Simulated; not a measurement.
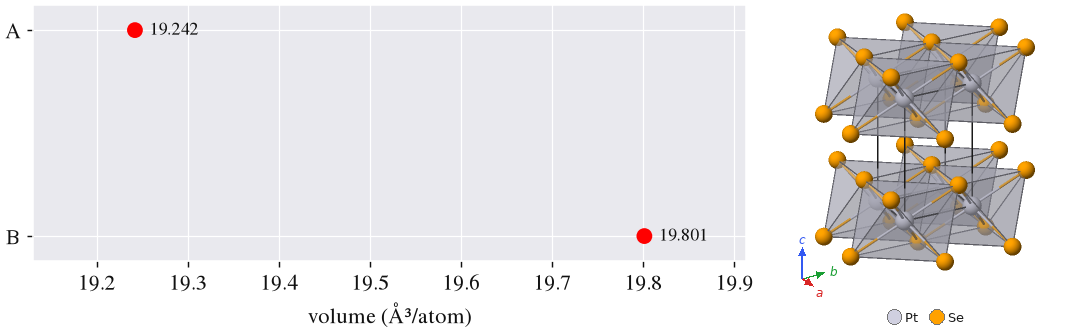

The plot gives the computed volume by functional for PtSe₂, space group P-3m1 (No. 164). The labels are replaced by letters. In alphabetical order the cases are: LDA; PBE+D3(BJ). The conventional cell is drawn beside the plot.

Cell as given: a = 3.764 Å, b = 3.764 Å, c = 4.865 Å, α = 90.00°, β = 90.00°, γ = 120.00°; 3 atoms.

Method: volume and cell lengths of one structure relaxed by several density functionals; plane waves with PAW datasets, Γ-centred k mesh. All runs: no spin polarisation.

occupations Gaussian; smearing width 0.1 eV.

The space group named is that of the starting cell.

Q: Which letter stands for which functional?

A: A: LDA (19.2 Å³/atom); B: PBE+D3(BJ) (19.8 Å³/atom).

Of two of the runs behind this, the shorter needed 1.7 min of wall time and the longer 3.1 min, on one thread of AMD EPYC 7R43 (Zen 3) or Intel Xeon at 2.5 GHz (Skylake/Cascade Lake). Shared hosts; development build.
